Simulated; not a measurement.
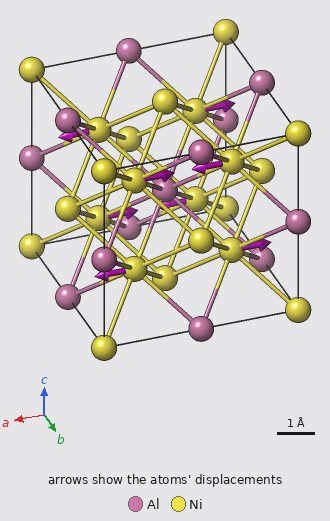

The lowest optical mode of a crystal of AlNi$_{3}$, space group Fm-3m (No. 225), at the zone centre. The purple arrows give the relative displacements of the atoms. Style: ball-and-stick. Shown: the conventional cell (4 times the calculation's cell), from a free direction. Lengths and directions refer to the drawn axes.

Theory: DFT PBE, scalar-relativistic, plane waves, PAW. (plane-wave cutoff 420 eV; k-point mesh 14 × 14 × 14; occupations fermi dirac; smearing width 0.15 eV; no spin polarisation)

The frequencies depend somewhat on the k-mesh and the smearing.

### Is this crystal at a minimum with respect to the drawn distortion?

Yes: this softest mode has a real frequency, and so have all others here. That speaks for this wave vector alone: the rest of the zone isn't judged here. This is the T₂g mode (triply degenerate; one member of the set is drawn) at 178 cm⁻¹, the lowest optical level, Raman-active by symmetry. The Al and Ni (4a) atoms stay at rest; atoms of one kind move against one another, with no net shift of their sublattice.

Limits of the set-up: an element that often carries a moment was run without spin polarisation.

Cost: the PBE phonon run behind this took 3.3 min (wall time) on one thread of Arm Neoverse V1, with a peak memory of 1.4 GiB. The command was `dft run input.yaml --threads 1 --pin off --max-ram 2560MiB --backend cpu --events-out ev --progress --plain --runs-dir out`. The host was shared, and the program was a development build.
